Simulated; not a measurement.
Consider Mo.

The calculation's input:

```
crystal:
  lattice:
    - [0.0, 0.0, -5.0678010874]
    - [-2.7488179333, 4.7610923212, 0.0]
    - [5.4976358666, 0.0, 0.0]
  atoms:
    - { symbol: Mo, position: [0.25, 0.0, 0.0] }
    - { symbol: Mo, position: [0.75, 0.0, 0.0] }
    - { symbol: Mo, position: [0.25, 0.5, 0.0] }
    - { symbol: Mo, position: [0.75, 0.5, 0.0] }
    - { symbol: Mo, position: [0.25, 0.0, 0.5] }
    - { symbol: Mo, position: [0.75, 0.0, 0.5] }
    - { symbol: Mo, position: [0.25, 0.5, 0.5] }
    - { symbol: Mo, position: [0.75, 0.5, 0.5] }
basis:
  ecutwfc: 500
kpoints:
  mp_grid: { grid: [12, 12, 12] }
hamiltonian:
  xc: r2scan
scf:
  occupations: { method: gaussian, width: 0.15 }
output:
  forces: true
  stress: true
  eigenvalues: true
  write_density: true
  write_potential: true
  elf: true
  volumetric_format: npy
```

Command:

```sh
dft run input.yaml --threads 1 --pin off --max-ram 2560MiB --backend cpu --events-out ev --progress --plain --runs-dir out
```

Space group P6/mmm; a cell that goes back to a database of computed crystals (as listed there, or changed since), not necessarily the ambient phase; computed without spin polarisation.

Theory: DFT r2SCAN, scalar-relativistic, plane waves, PAW.

What will maps of the valence pseudo-density and electron localisation function show?

Answer. Mo–Mo (2.53 Å): ρ is about 0.55 e/Å³ halfway; the ELF is about 0.35 at the midpoint.
Mo–Mo (2.75 Å): the density is about 0.37 e/Å³ at the midpoint; the ELF is about 0.30 at the midpoint.

Metal or insulator at this level of theory?

Answer. It is metallic or semimetallic at this level of theory: no gap opens.

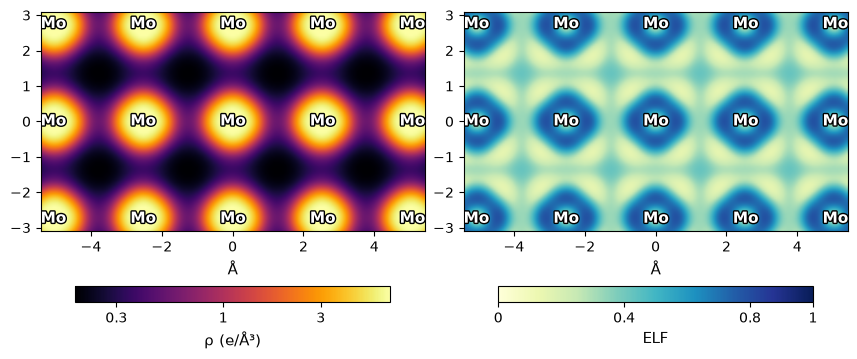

Computed valence pseudo-density and electron localisation function on the (001) plane of the calculation cell, in this order. 

The density is the valence pseudo-density of a PAW calculation; it isn't the true density close to the nuclei.

Time and hardware: a run of the r2SCAN single point behind this (8 atoms in its input) needed 63 s (wall time) on one thread of Intel Xeon 6975P-C (Granite Rapids), with a peak memory of 1.4 GiB. The host was shared, so the time is rough. The program was a development build.
